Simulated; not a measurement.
# Calculations on TlBr

**1. Vibrations**

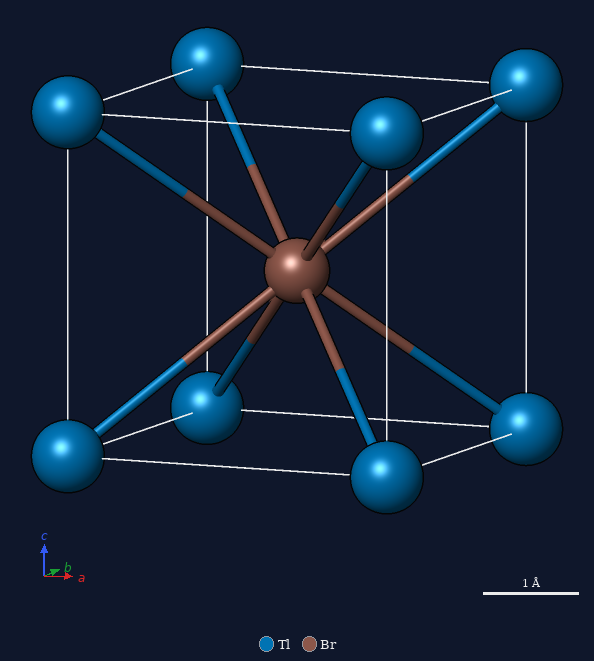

Normal modes of crystalline TlBr relaxed at 9 GPa, space group Pm-3m (No. 221), at the zone centre. The picture is a ball-and-stick view of the cell of the calculation, seen slightly off an axis.

All numbers below come from DFT PBEsol, scalar-relativistic, plane waves, PAW. (plane-wave cutoff 420 eV; k-point mesh 8 × 8 × 8; occupations fixed; target pressure 9 GPa; no spin polarisation)

Frequencies are those without the non-analytic (LO–TO) term.

Question: Give the spectrum at this point.

Answer: The calculation's cell holds 2 atoms, so there are 3 optical modes, in 1 level. The optical modes span T₁u. No level is unstable.

| level | symmetry | frequency (cm⁻¹) | activity |
| --- | --- | --- | --- |
| 1 | T₁u | 90 | infrared-active |

The modes drawn as arrows (one member of each degenerate set):

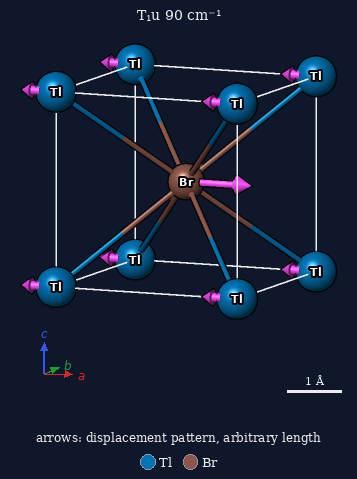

**2. Softest mode**

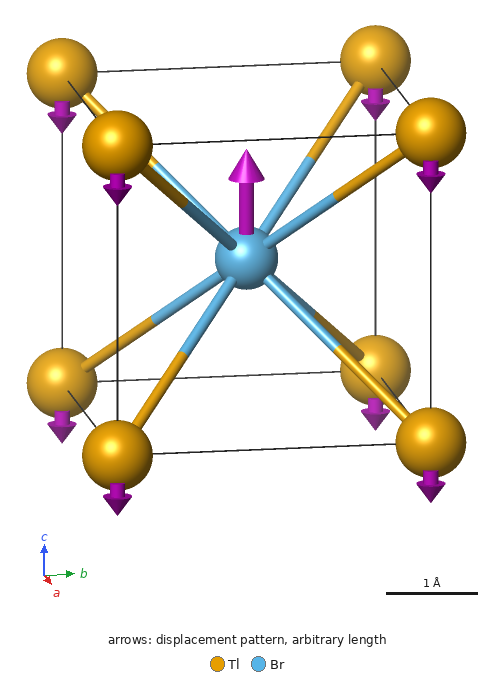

The lowest optical mode of crystalline TlBr relaxed at 16 GPa, space group Pm-3m (No. 221), at the zone centre. The purple arrows are the displacements of the atoms (eigenvector over the root of the mass), of arbitrary overall length and sign. Style: ball-and-stick. Shown: the cell of the calculation, slightly off an axis.

Theory: DFT LDA, scalar-relativistic, plane waves, PAW.

The input:
```yaml
crystal:
  lattice:
    - [3.5285819273, 0.0, 0.0]
    - [0.0, 3.5285819273, 0.0]
    - [0.0, 0.0, 3.5285819273]
  atoms:
    - { symbol: Tl, position: [0.0, 0.0, 0.0] }
    - { symbol: Br, position: [0.5, 0.5, 0.5] }
basis:
  ecutwfc: 420
kpoints:
  mp_grid: { grid: [12, 12, 12] }
hamiltonian:
  xc: lda
scf:
  occupations: { method: fermi_dirac, width: 0.15 }
output:
  eigenvalues: true
phonons:
  method: dfpt
  eigenvectors: true
```

Command:
```bash
dft run input.yaml --threads 1 --pin off --max-ram 1228MiB --backend cpu --events-out ev --progress --plain --runs-dir out
```

The frequencies depend somewhat on the k-mesh and the smearing.

Question: Is the structure stable against all modes at this point?

Answer: Yes: this softest mode has a real frequency, and so have all others here. That speaks for this wave vector alone: the rest of the zone isn't judged here. This is the T₁u mode (triply degenerate; one member of the set is drawn) at 114 cm⁻¹, the only optical level, infrared-active by symmetry. The Br sublattice moves against the Tl sublattice, along c; the kinetic energy is shared as Br 72 %, Tl 28 %. In this calculation the crystal has no gap, so free carriers would screen its infrared response.

**3. Softest mode**

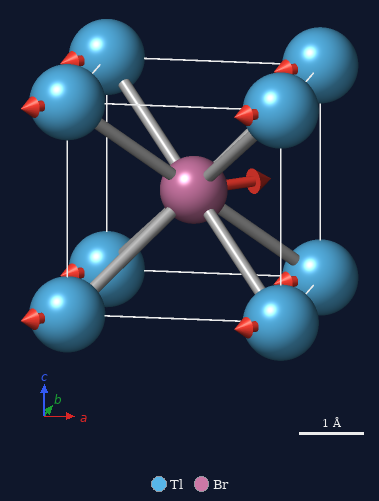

The lowest optical mode of crystalline TlBr relaxed at 30 GPa, space group Pm-3m (No. 221), at the zone centre. The red arrows give the relative displacements of the atoms. Style: ball-and-stick. Shown: the cell of the calculation, slightly off an axis.

Method: DFT LDA, scalar-relativistic, plane waves, PAW. Settings: plane-wave cutoff 420 eV; k-point mesh 12 × 12 × 12; occupations fermi dirac; smearing width 0.15 eV; target pressure 30 GPa; no spin polarisation.

The frequencies depend somewhat on the k-mesh and the smearing.

Is the structure stable against all modes at this point?

Yes: this softest mode has a real frequency, and so have all others here. That speaks for this wave vector alone: the rest of the zone isn't judged here. This is the T₁u mode (triply degenerate; one member of the set is drawn) at 4.34 THz, the only optical level, infrared-active by symmetry. The Br sublattice moves against the Tl sublattice, along [1 1 0]; it stretches short Br–Tl bonds (2.94 Å); the kinetic energy is shared as Br 72 %, Tl 28 %. In this calculation the crystal has no gap, so free carriers would screen its infrared response.

Wall times: LDA phonon run (2 runs), 12 to 15 s each; PBEsol phonon run, 16 s. They ran on one thread of Intel Xeon 6975P-C (Granite Rapids). Each time covers all that its run computed. The hosts were shared, and the program was a development build.
